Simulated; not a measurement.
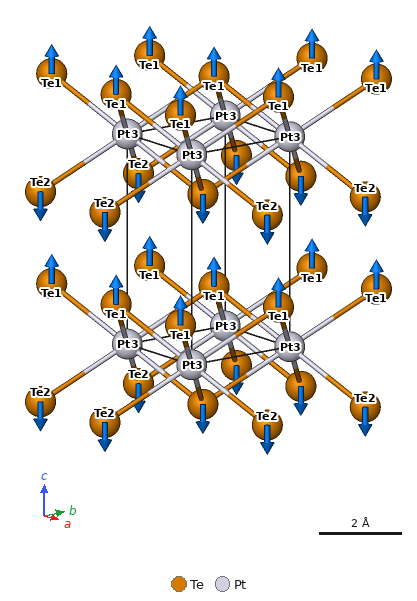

This is a relaxation of a crystal of Te$_{2}$Pt (set up in P-3m1) (coarse preliminary run). The starting structure is drawn; blue arrows show the displacements (the part carried along by the change of the cell is left out), 10 times their true length.

Style: ball-and-stick. Shown: the cell of the calculation, slightly off an axis.

Method: DFT PBE+D3(BJ), scalar-relativistic, plane waves, PAW. (plane-wave cutoff 420 eV; k-point mesh 6 × 6 × 4; occupations gaussian; smearing width 0.1 eV; no spin polarisation; cell and atoms relaxed; force threshold 0.05 eV/Å; at most 80 steps)

Which element moves most?

Answer. Tellurium: up to 0.074 Å, against 0.000 Å for platinum.

Describe the change and its energy.

Answer. The energy falls by 92.2 meV per cell of the calculation in 2 accepted moves (4 points after the start). The largest force component goes from 1.1 to 0.02 eV/Å. The pressure goes from 4.83 to −0.14 GPa. The line search rejected the trial step at point 1 of the run. At 1 point the geometry stayed and the basis and grid were re-selected for the new cell (energy shift of 0.2 meV per cell of the calculation at most each time). The largest moves relative to the cell, 0.074 Å, are those of Te1 and Te2. Te2 goes along −c. Pt stays in place. The volume changes by +0.8 %, with a = b 4.010 → 4.053 Å (+1.1 %), c 5.201 → 5.133 Å (−1.3 %). Some distances before and after: Te1–Pt3 2.655 → 2.705 Å. The space group stays P-3m1 (No. 164). Cost: 14 s on 1 thread of Arm Neoverse V2 (shared host), peak memory 0.37 GiB.
